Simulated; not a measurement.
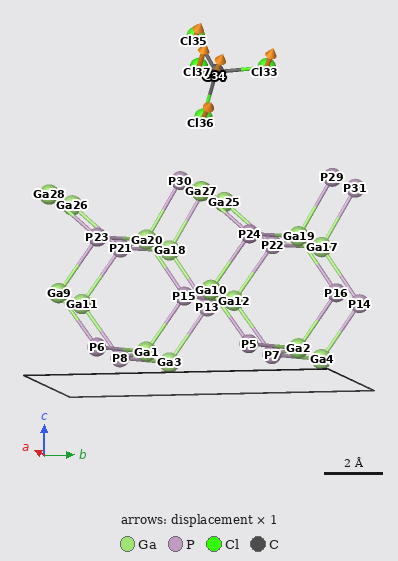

This is a constrained relaxation of a slab of composition Ga16P16CCl4 (cut from the F-43m phase). The starting structure is drawn; orange arrows show the displacements, at their true length.

The picture is a ball-and-stick view of the cell of the calculation, outlined in the plane, without the vacuum (origin shifted), seen from a free direction.

Case: 1 CCl4 a cell, upright, over a top P site. The slab is the (1 1 0) face of GaP with CCl4 on it. 16 atoms are held fixed.

The calculation used DFT PBE+D3(BJ), scalar-relativistic, plane waves, PAW. Settings: plane-wave cutoff 420 eV; k-point mesh 2 × 2 × 1; occupations gaussian; smearing width 0.05 eV; no spin polarisation; dipole correction; atoms relaxed in a fixed cell; force threshold 0.04 eV/Å; at most 100 steps.

Question: Describe the change and its energy.

Answer: The largest move is that of a Cl atom, 1.06 Å at 44° to the normal (+c side). By element the largest moves are Cl 1.06 Å, C 0.93 Å, P 0.04 Å, Ga 0.02 Å. The lattice vectors keep their values. Among the contacts that change: Cl–P 2.600 → 3.222 Å, C–Cl 1.778 → 1.794 Å, Ga–P 2.377 → 2.369 Å, Ga–P 2.430 → 2.424 Å. After 8 accepted moves (9 points after the start) the energy has fallen by 0.315 eV per cell of the calculation. The largest force component goes from 1.1 to 0.028 eV/Å. 1 step only repeated the SCF at the same geometry.

Limits of the set-up: the periodic images lie only 7.7 Å apart, so the values are limited by the cell's size.

Cost: the PBE+D3(BJ) relaxation behind this (37 atoms in its input) took 2.4 min of wall time on 4 threads of AMD EPYC 9R45 (Zen 5), with a peak memory of 8.1 GiB. The command was `dft run input.yaml --threads 4 --pin off --max-ram 10240MiB --backend cpu --events-out ev --progress --plain --runs-dir out`. The host was shared, and the program was a development build.
